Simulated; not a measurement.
# Geometry relaxation of VO$_{2}$ (part 1 of 2)

VO$_{2}$ (12 atoms in the cell), computed with DFT PBE+U, scalar-relativistic, plane waves, PAW, Ueff = 3.25 eV on V d, spin-polarised.

The structure derives from a Materials Project entry. It belongs to a series of runs on one base structure; here: 0 of 4 V sites taken by Cr, cell and atoms relaxed. Figures and captions count atoms from 1; the log counts them from 0 in places.

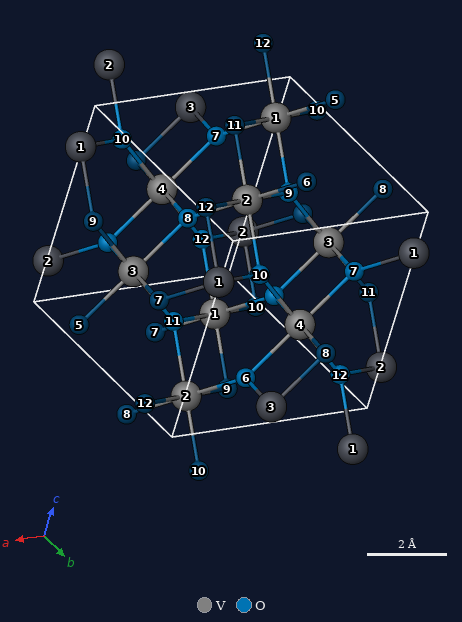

Figure 1. The structure as given in the input (ball-and-stick view of the cell of the calculation, seen at an oblique angle; neighbours outside the cell are drawn fainter; atoms are numbered from 1 in the order of the input). Near neighbours in the crystal (not all of them lie inside the picture): V has 6 O at 1.89 to 1.98 Å; O has 3 V at 1.89 to 1.98 Å.

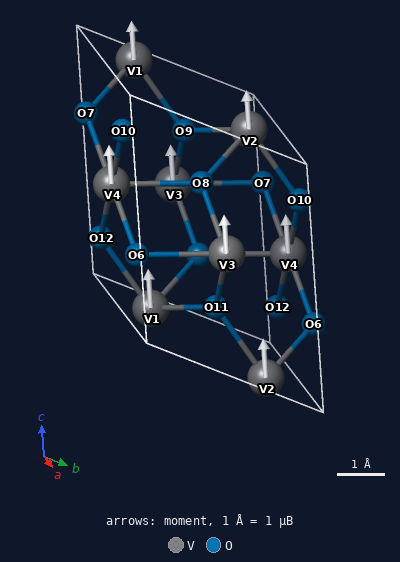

Figure 2. Magnetic moments of the sites as white arrows (ball-and-stick view of the cell of the calculation, seen slightly off an axis; atoms are numbered from 1 in the order of the input); small moments hardly show. The run is collinear, so the axis drawn is arbitrary. Site moments: all 4 V atoms (0.86 μB); all 8 O atoms (−0.06 μB). They are counted near the atoms and needn't add up to the moment of the cell.

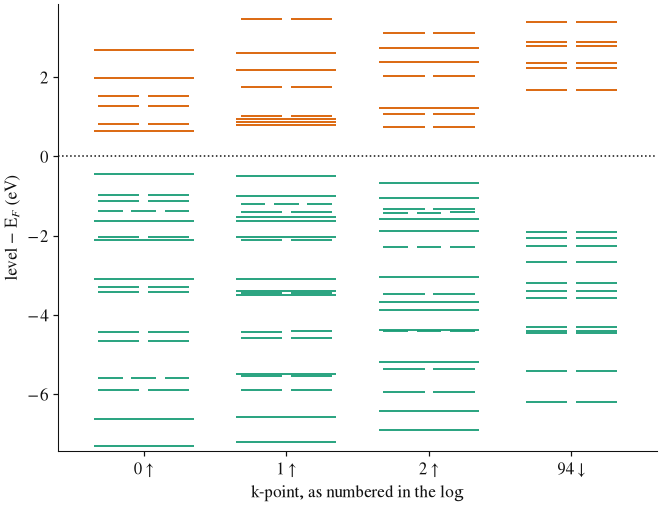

Figure 3. Kohn–Sham levels near the Fermi level (dotted) at the few k-points that the log prints; levels within 0.02 eV of each other stand side by side. Among these points the highest filled and lowest empty levels are 1.07 eV apart; the gap on the full mesh, 0.88 eV, has an edge at a point that isn't printed.

The input that produced these results follows, with the program's output.

The input
```yaml
crystal:
  lattice:
    - [-4.481688262, 0.0, 3.025822674]
    - [4.481688262, 0.0, 3.025822674]
    - [0.0, 4.4821264793, -3.025822674]
  atoms:
    - { symbol: V, position: [0.25, 0.25, 0.0], spin: 0.95 }
    - { symbol: V, position: [0.75, 0.75, 0.0], spin: 0.95 }
    - { symbol: V, position: [0.0, 0.5, 0.5], spin: 0.95 }
    - { symbol: V, position: [0.5, 0.0, 0.5], spin: 0.95 }
    - { symbol: O, position: [0.2500205291, 0.548952396, 0.2989729252] }
    - { symbol: O, position: [0.7500205291, 0.0489523961, 0.2989729252] }
    - { symbol: O, position: [0.2499794708, 0.951047604, 0.7010270748] }
    - { symbol: O, position: [0.7499794709, 0.451047604, 0.7010270748] }
    - { symbol: O, position: [0.298952396, 0.5000205291, 0.7989729252] }
    - { symbol: O, position: [0.798952396, 2.05291e-05, 0.7989729252] }
    - { symbol: O, position: [0.701047604, 0.4999794708, 0.2010270748] }
    - { symbol: O, position: [0.201047604, 0.9999794708, 0.2010270748] }
basis:
  ecutwfc: 420
kpoints:
  mp_grid: { grid: [8, 8, 8] }
hamiltonian:
  xc: pbe
  hubbard: { sites: [{ species: V, l: d, u_eff: 3.25 }] }
scf:
  occupations: { method: gaussian, width: 0.1 }
output:
  forces: true
  stress: true
  eigenvalues: true
  populations: true
magnetization:
  spin_polarized: true
relax:
  adjacent_minimum: "off"
  f_tol: 0.015
  max_steps: 60
  cell: { stress_tol: 0.15 }
```

Run as:
```bash
dft run input.yaml --threads 2 --pin off --max-ram 5120MiB --backend cpu --events-out ev --progress --plain --runs-dir out
```

What the program printed
```
V: projections on atomic orbitals take those of the free atom [Ne] 3s2 3p6 3d3 4s2, of charge +0.00 (hamiltonian.pseudopotentials.projection_atoms); the dataset's partial waves leave at most 5.8e-7 of an orbital's norm unspanned inside its sphere
O: projections on atomic orbitals take those of the free atom [He] 2s2 2p4, of charge +0.00 (hamiltonian.pseudopotentials.projection_atoms); the dataset's partial waves leave at most 1.9e-8 of an orbital's norm unspanned inside its sphere
Engine: dft, x86_64-unknown-linux-gnu
Pseudopotentials: kind: paw
Pseudopotential: V, paw, valence charge 13, recommended cutoff 420 eV (normal), V.paw
Pseudopotential: O, paw, valence charge 6, recommended cutoff 420 eV (normal), O.paw
Functional definition: PBE
  parameter kappa = 0.804
  parameter beta = 0.06672455060314922
  exchange = pbe_x(kappa = kappa, mu = beta*pi^2/3)
  correlation = pbe_c(beta = beta)
Crystal: 12 atoms, lattice volume = 121.562 Å³
Basis set: ecut = 420 eV, 2355 PW (Γ), exchange–correlation on 80×80×80 points (8 copies of the dense FFT grid, shifted against one another)
Bands: 64, of which v1, the nominal top of the filled ones, is band 50 counted from 1 (49 counted from 0)
Symmetry: 16 space group operations
Space group: Pnnm (ITA 58), of the structure as read, at distance tolerance 5.0e-5 Å
Magnetic group: BNS 58.393 (UNI 491), of the structure as read, at distance tolerance 5.0e-5 Å
k-points: 95 of 512
Non-local potential: V, projectors of the file, l = 0: 3, l = 1: 2, l = 2: 3, l = 3: 1
Non-local potential: O, projectors of the file, l = 0: 2, l = 1: 2, l = 2: 1
PAW form: soft (Blöchl's): semilocal exchange-correlation on the pseudo side does not see the compensation charge
PAW one-centre angular grid: V, 590 points (default); XC on 64 Gauss nodes
PAW one-centre angular grid: O, 110 points (default); XC on 64 Gauss nodes
Initial density: superposition of atomic densities (chi_scale 0.1, normalization cell, long waves kept (reshape's long-wave potential 0.00 eV rms))
Starting moments: Σ|m| = 3.8 μB on 4 of 12 sites
Initial wavefunctions: pseudopotential atomic-orbital guess
Functional: x = pbe(κ = 0.804, μ = 0.2195149727645171), c = pbe(β = 0.06672455060314922)
iter 1 solved again at ethr=2.73e-3 eV; its pass at ethr=3.10e-3 eV (dr2=2.73e0 eV) is discarded
SCF iter   1: F=—  HF=-16183.439578 eV  |F-HF|=—  |Δ(HF+E_count)|=         —  Δρ=3.67e-2 (↑3.06e-2 ↓3.67e-2)  dr2=2.75e0  dr2_m=5.72e-1  M=4.000 μB ∫|m|=5.375 μB  β_m=1.00  ethr=2.73e-3  ⟨swp⟩=1.0  Hψ=53445  notcnv=0
preconditioner: auto → Kerker (q_TF=auto, 2.641 Å⁻¹)  [metal: Δε(μ)=0.004 eV  Ē_g=9.144 eV  σ=0.100 eV  W_gap=0.02  n_scr=42 (ndim 8)  ℏωp=27.8 eV  f_vac=0.000  D(μ)=10.76/eV (n_scr^D=138)]
spin=Collinear: Kerker preconditioning applied to the charge; magnetization (m = ρ↑ − ρ↓) channel mixes plain (no charge-response kernel on spin).
SCF iter   2: F=—  HF=-16183.774169 eV  |F-HF|=—  |Δ(HF+E_count)|=   3.35e-1  Δρ=2.10e-2 (↑2.10e-2 ↓1.91e-2)  dr2=1.51e0  dr2_m=5.59e-2  M=4.000 μB ∫|m|=6.048 μB  β_m=1.00  ethr=2.73e-3  ⟨swp⟩=2.0  Hψ=14830  notcnv=0
SCF iter   3: F=—  HF=-16183.965072 eV  |F-HF|=—  |Δ(HF+E_count)|=   1.91e-1  Δρ=1.16e-2 (↑1.16e-2 ↓1.14e-2)  dr2=5.55e-1  dr2_m=7.91e-3  M=4.000 μB ∫|m|=6.263 μB  β_m=1.00  ethr=1.51e-3  ⟨swp⟩=2.0  Hψ=15717  notcnv=0  defer=286
SCF iter   4: F=—  HF=-16184.136978 eV  |F-HF|=—  |Δ(HF+E_count)|=   1.72e-1  Δρ=7.02e-3 (↑7.02e-3 ↓5.18e-3)  dr2=9.25e-2  dr2_m=4.80e-3  M=4.000 μB ∫|m|=6.361 μB  β_m=1.00  ethr=5.55e-4  ⟨swp⟩=2.0  Hψ=20708  notcnv=0  defer=286
SCF iter   5: F=—  HF=-16184.296957 eV  |F-HF|=—  |Δ(HF+E_count)|=   1.60e-1  Δρ=6.21e-3 (↑6.21e-3 ↓1.75e-3)  dr2=3.91e-2  dr2_m=1.13e-2  M=4.000 μB ∫|m|=6.527 μB  β_m=1.00  ethr=9.25e-5  ⟨swp⟩=2.0  Hψ=22995  notcnv=0  defer=1149
SCF iter   6: F=—  HF=-16184.451122 eV  |F-HF|=—  |Δ(HF+E_count)|=   1.54e-1  Δρ=1.17e-2 (↑1.17e-2 ↓2.02e-3)  dr2=7.50e-2  dr2_m=3.03e-2  M=4.000 μB ∫|m|=6.584 μB  β_m=1.00  ethr=3.91e-5  ⟨swp⟩=1.5  Hψ=14862  notcnv=0  defer=1149
SCF iter   7: F=—  HF=-16184.797737 eV  |F-HF|=—  |Δ(HF+E_count)|=   3.47e-1  Δρ=2.15e-2 (↑2.15e-2 ↓5.87e-3)  dr2=2.69e-1  dr2_m=7.02e-2  M=4.000 μB ∫|m|=6.460 μB  β_m=0.30  ethr=3.91e-5  ⟨swp⟩=2.2  Hψ=19828  notcnv=0  defer=1151
Mixer restart at iter 7: flushing history
spin-set hold released at iteration 7 (site moments contracting): the magnetisation degrees of freedom join the quasi-Newton model from the next iteration; the mixer history was flushed
SCF iter   8: F=—  HF=-16187.176455 eV  |F-HF|=—  |Δ(HF+E_count)|=         —  Δρ=2.59e-2 (↑2.59e-2 ↓7.50e-3)  dr2=2.61e-1  dr2_m=2.02e-1  M=4.000 μB ∫|m|=5.604 μB  β_m=1.00  ethr=3.91e-5  ⟨swp⟩=1.7  Hψ=18117  notcnv=0  defer=1221
Mixer restart at iter 8: flushing history
SCF iter   9: F=—  HF=-16186.008019 eV  |F-HF|=—  |Δ(HF+E_count)|=    1.17e0  Δρ=6.23e-3 (↑6.23e-3 ↓2.30e-3)  dr2=5.32e-2  dr2_m=9.73e-3  M=4.000 μB ∫|m|=5.309 μB  β_m=0.30  ethr=5.00e-5  ⟨swp⟩=2.4  Hψ=23917  notcnv=0  defer=1299
SCF iter  10: F=—  HF=-16186.006294 eV  |F-HF|=—  |Δ(HF+E_count)|=   1.73e-3  Δρ=3.53e-3 (↑3.53e-3 ↓2.56e-3)  dr2=1.10e-2  dr2_m=5.63e-3  M=4.000 μB ∫|m|=5.284 μB  β_m=0.45  ethr=5.00e-5  ⟨swp⟩=1.6  Hψ=14009  notcnv=0  defer=1290
SCF iter  11: F=—  HF=-16186.010549 eV  |F-HF|=—  |Δ(HF+E_count)|=   4.26e-3  Δρ=2.37e-3 (↑2.37e-3 ↓1.34e-3)  dr2=4.21e-3  dr2_m=2.66e-3  M=4.000 μB ∫|m|=5.206 μB  β_m=0.60  ethr=1.10e-5  ⟨swp⟩=2.4  Hψ=16236  notcnv=0  defer=1290
Mixer restart at iter 11: flushing history
SCF iter  12: F=—  HF=-16183.305044 eV  |F-HF|=—  |Δ(HF+E_count)|=         —  Δρ=2.24e-3 (↑2.24e-3 ↓5.66e-4)  dr2=1.44e-3  dr2_m=1.71e-3  M=4.000 μB ∫|m|=5.092 μB  β_m=1.00  ethr=4.21e-6  ⟨swp⟩=2.7  Hψ=22380  notcnv=0  defer=1290
Mixer restart at iter 12: flushing history
SCF iter  13: F=—  HF=-16186.009852 eV  |F-HF|=—  |Δ(HF+E_count)|=    2.70e0  Δρ=1.85e-3 (↑1.85e-3 ↓2.82e-4)  dr2=2.84e-3  dr2_m=7.40e-4  M=4.000 μB ∫|m|=5.053 μB  β_m=0.60  ethr=5.00e-5  ⟨swp⟩=1.6  Hψ=15882  notcnv=0  defer=1282
SCF iter  14: F=—  HF=-16186.012780 eV  |F-HF|=—  |Δ(HF+E_count)|=   2.93e-3  Δρ=9.38e-4 (↑9.38e-4 ↓8.40e-4)  dr2=1.97e-3  dr2_m=2.66e-4  M=4.000 μB ∫|m|=5.053 μB  β_m=0.66  ethr=2.84e-6  ⟨swp⟩=2.0  Hψ=18159  notcnv=0  defer=1311
SCF iter  15: F=—  HF=-16186.013681 eV  |F-HF|=—  |Δ(HF+E_count)|=   9.02e-4  Δρ=9.24e-4 (↑9.24e-4 ↓2.68e-4)  dr2=1.19e-3  dr2_m=1.53e-4  M=4.000 μB ∫|m|=5.039 μB  β_m=0.65  ethr=1.97e-6  ⟨swp⟩=2.0  Hψ=17398  notcnv=0  defer=1304
SCF iter  16: F=—  HF=-16186.013932 eV  |F-HF|=—  |Δ(HF+E_count)|=   2.51e-4  Δρ=1.05e-4 (↑1.05e-4 ↓8.86e-5)  dr2=5.65e-6  dr2_m=8.88e-6  M=4.000 μB ∫|m|=5.035 μB  β_m=0.83  ethr=1.19e-6  ⟨swp⟩=2.1  Hψ=16594  notcnv=0  defer=1304
SCF iter  17: F=—  HF=-16186.013948 eV  |F-HF|=—  |Δ(HF+E_count)|=         —  Δρ=1.55e-5 (↑1.02e-5 ↓1.55e-5)  dr2=5.10e-7  dr2_m=5.66e-8  M=4.000 μB ∫|m|=5.033 μB  β_m=1.00  ethr=5.65e-9  ⟨swp⟩=2.0  Hψ=20298  notcnv=0  defer=1304
Mixer restart at iter 17: flushing history
SCF iter  18: F=—  HF=-16183.888647 eV  |F-HF|=—  |Δ(HF+E_count)|=         —  Δρ=3.30e-2 (↑3.30e-2 ↓6.73e-6)  dr2=6.63e-1  dr2_m=3.04e-1  M=4.000 μB ∫|m|=5.957 μB  ethr=5.00e-5  ⟨swp⟩=1.6  Hψ=15975  notcnv=0  defer=1343
Mixer restart at iter 18: flushing history
SCF iter  19: F=—  HF=-16186.013948 eV  |F-HF|=—  |Δ(HF+E_count)|=         —  Δρ=1.54e-5 (↑9.81e-6 ↓1.54e-5)  dr2=4.96e-7  dr2_m=4.81e-8  M=4.000 μB ∫|m|=5.033 μB  β_m=0.83  ethr=5.10e-10  ⟨swp⟩=4.6  Hψ=33950  notcnv=0  defer=483
SCF iter  20: F=—  HF=-16186.013948 eV  |F-HF|=—  |Δ(HF+E_count)|=   2.66e-7  Δρ=8.36e-6 (↑8.36e-6 ↓6.97e-6)  dr2=2.32e-7  dr2_m=1.16e-8  M=4.000 μB ∫|m|=5.033 μB  β_m=0.91  ethr=4.96e-10  ⟨swp⟩=1.6  Hψ=16015  notcnv=0  defer=483
SCF iter  21: F=—  HF=-16186.013948 eV  |F-HF|=—  |Δ(HF+E_count)|=   1.16e-7  Δρ=7.90e-6 (↑7.90e-6 ↓7.62e-6)  dr2=3.10e-7  dr2_m=1.66e-9  M=4.000 μB ∫|m|=5.033 μB  β_m=0.79  ethr=2.32e-10  ⟨swp⟩=2.4  Hψ=19284  notcnv=0  defer=483
SCF iter  22: F=-16186.013948 eV  HF=-16186.013948 eV  |F-HF|=4.37e-9  |Δ(HF+E_count)|=   5.82e-9  Δρ=1.35e-6 (↑1.15e-6 ↓1.35e-6)  dr2=9.08e-9  dr2_m=1.42e-10  M=4.000 μB ∫|m|=5.033 μB  ethr=1.00e-10  ⟨swp⟩=7.3  Hψ=53601  notcnv=0
SCF 1 converged in 22 iterations: F = -16186.013948 eV  dr2 = 9.08e-9
  greatest PAW one-centre occupation: 1.000 electrons in one spin orbital (limit 2), on the V atom at site 3 (counted from 0), in its partial waves of l = 0
relax step   1: F+E_penalty+E_count = -16186.01394814 eV  Δ(F+E_penalty+E_count) = +0.000e0 eV  max|allowed force component| = 2.233e-4 eV/Å  Δτ_max = 0.0000 Å  P = -0.004 GPa  Ω = 121.562 Å³  (22 SCF iters, dr2 threshold 1.00e-7 eV, accepted)
Initial density: handed on by an earlier stage of this run
Starting moments: Σ|m| = 3.8 μB on 4 of 12 sites; this step starts from the density that it was given
Initial wavefunctions: pseudopotential atomic-orbital guess (no wavefunctions were taken with the density)
iter 1 solved again at ethr=3.07e-8 eV; its pass at ethr=3.10e-3 eV (dr2=3.07e-5 eV) is discarded
```

The PBE+U cell relaxation behind this (12 atoms in its input) took 4.4 min of wall time on 2 threads of Intel Xeon 6975P-C (Granite Rapids), with a peak memory of 2 GiB. The host was shared with other jobs. The program was a development build.
